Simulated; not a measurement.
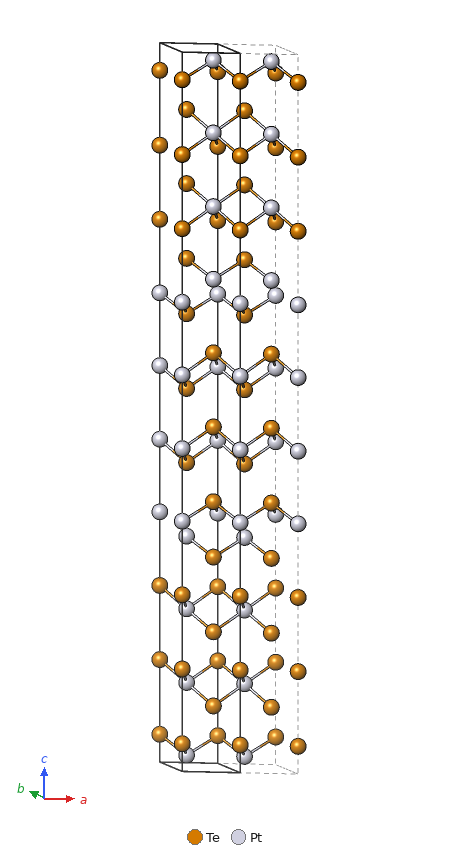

A ball-and-stick rendering, viewed slightly off an axis. The conventional unit cell (solid box) is repeated to 2×1×1 cells.

Bonds are drawn for Pt–Te up to 3.39 Å (cut-off distances).

The composition is Te3Pt2.

Question: How many neighbours does Te have, and of what kind?

Answer: Three Pt in a trigonal pyramidal arrangement.

Question: Is the bonded network molecular, chain-like, layered or three-dimensional?

Answer: The contacts within bonding distance build Te2Pt and TePt layers parallel to (001).

Source of the structure: a structure as deposited in the Crystallography Open Database. The geometry comes from a coarse first relaxation with DFT PBE+D3(BJ), scalar-relativistic, plane waves, PAW.

Timing: the PBE+D3(BJ) cell relaxation behind this (10 atoms in its input) took 1.7 min (wall time) on 2 threads of AMD EPYC 7B13 (Zen 3), with a peak memory of 0.99 GiB. The host was shared, so the time is rough. The program was a development build.
